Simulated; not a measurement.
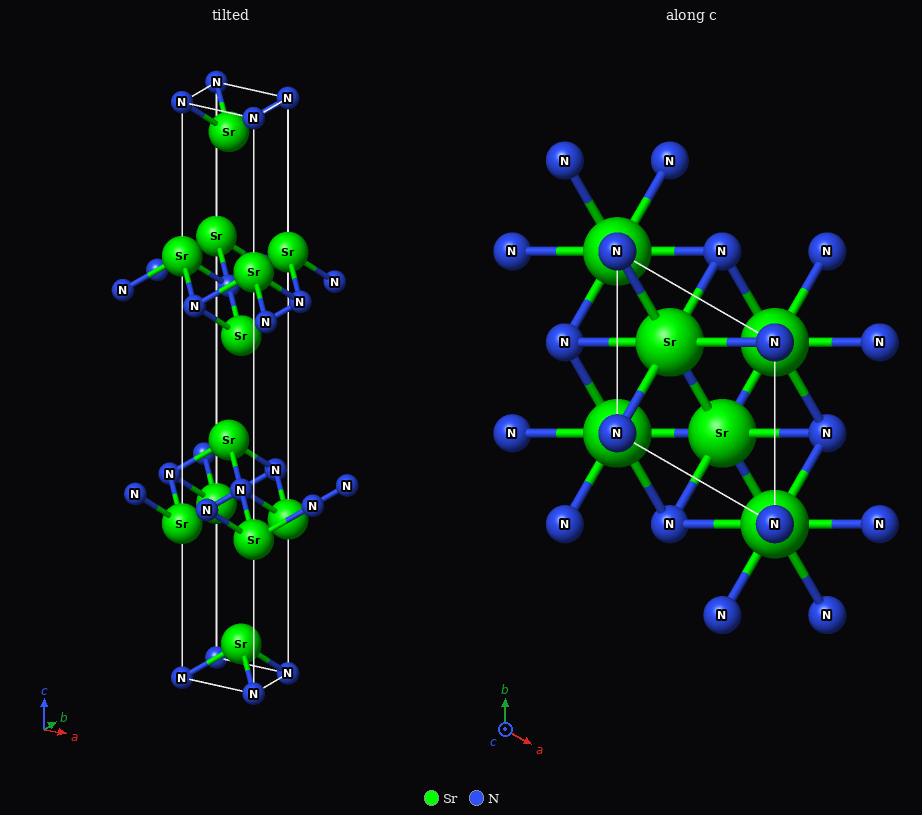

Ball-and-stick representation of a periodic structure, projected slightly off an axis and along the c axis. One conventional unit cell is framed, with atoms on its boundary repeated. Some neighbours outside the box are added.

Pairs joined by sticks: N–Sr up to 3.29 Å (cut-off distances).

The composition is Sr2N.

> Which atoms are bonded to Sr?

Three N in a trigonal pyramidal arrangement.

> What is the topology of the bonding, in broad terms?

The bonds build Sr2N layers parallel to (001).

Provenance: a structure as deposited in the Crystallography Open Database. Earlier steps of the study may have refined or changed the cell and positions. It was the input of a calculation with the program.

The PBE single point behind this (3 atoms in its input) took 67 s of wall time on one thread (processor not recorded). The program was a development build.
